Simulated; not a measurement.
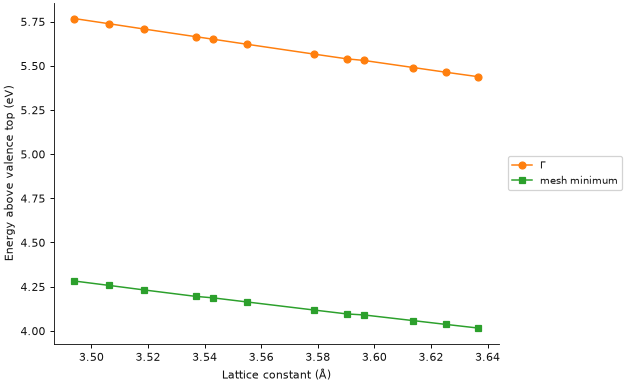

Lowest conduction level at Γ, counted from the valence-band top at Γ, and the lowest one over the whole k mesh (the mesh minimum, which lies off that point).

System: diamond-type C, space group Fd-3m, 2 atoms in the primitive cell. The cell is scaled uniformly. Method: PBE, built-in PAW set, no spin polarisation, no spin-orbit coupling, 20×20×20 k mesh, 420 eV cutoff, Fermi-Dirac smearing of 0.08 eV.

Question: How does each level move from a = 3.494 Å to a = 3.637 Å?

Answer: Γ falls by 0.33 eV and the mesh minimum falls by 0.26 eV.

Question: What are the deformation potentials dE/d ln V?

Answer: Straight lines against ln V have slopes of −2.7 eV at Γ and −2.2 eV at the mesh minimum.

The values:
| cell | Γ (eV) | mesh minimum (eV) | pressure (GPa) |
| --- | --- | --- | --- |
| a = 3.494 Å | 5.77 | 4.28 | 32.2 |
| a = 3.506 Å | 5.74 | 4.26 | 26.5 |
| a = 3.519 Å | 5.71 | 4.23 | 21.1 |
| a = 3.537 Å | 5.66 | 4.20 | 13.4 |
| a = 3.543 Å | 5.65 | 4.19 | 11.0 |
| a = 3.555 Å | 5.62 | 4.16 | 6.3 |
| a = 3.579 Å | 5.57 | 4.12 | −2.5 |
| a = 3.590 Å | 5.54 | 4.10 | −6.6 |
| a = 3.596 Å | 5.53 | 4.09 | −8.6 |
| a = 3.614 Å | 5.49 | 4.06 | −14.3 |
| a = 3.625 Å | 5.46 | 4.04 | −17.8 |
| a = 3.637 Å | 5.44 | 4.02 | −21.2 |

LDA, GGA and most meta-GGA functionals understate gaps. Diamond is metastable; the stable form of carbon is graphite.

Time and hardware: 12 timed runs behind this (inputs of 2 atoms) needed 1.7 to 2.8 s of wall time each (median 2.2 s), on one thread of Arm Neoverse V1 or Intel Xeon Platinum 8488C (Sapphire Rapids). Launch command of the longest: `dft run input.yaml --threads 1 --pin off --max-ram 2048MiB --backend cpu --events-out ev --progress --plain --runs-dir out`. The hosts were shared with other jobs. The program was a development build.
